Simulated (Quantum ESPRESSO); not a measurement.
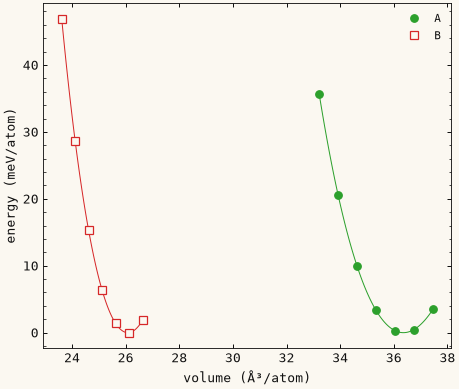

The figure compares two calculations of the energy against volume, each curve from its own zero. The first is for CdS, space group P6_3mc (No. 186).

The cell holds 4 atoms.

Calculation (Quantum ESPRESSO 7.5): plane-wave DFT, no spin polarisation; energies at scaled volumes of the given cell, shape and fractions fixed, counted from the fit's minimum, third-order Birch-Murnaghan fit. Level: PBE.

k mesh 7×7×4; occupations Fermi–Dirac; smearing width 0.05 eV; potentials SSSP 1.3 efficiency PBE; wave cutoff 816.3 eV; density cutoff 6531 eV.

In the second, S is replaced by Te on all its sites, which gives CdTe in the same structure.

Q: Which of A and B is the second calculation, and what did the change do?

A: A. The equilibrium volume rises from 26.08 to 36.36 Å³/atom (+39 %) and the bulk modulus falls from 53.5 to 35.4 GPa (−34 %).

For both, limits of the calculation: the atomic fractions, and in a volume scan the shape, are frozen while scaling, which makes layered, chain and framework solids too stiff.

V0 and the bulk modulus come from third-order Birch–Murnaghan fits.

Of two timed runs behind this (PBE equation of state; inputs of 4 atoms), the shorter took 12 min of wall time and the longer 16 min, on one thread of Arm Neoverse V1. Launch command: `OMP_NUM_THREADS=1 pw.x -in pw.in > pw.out`. The hosts were shared, so the times are rough.
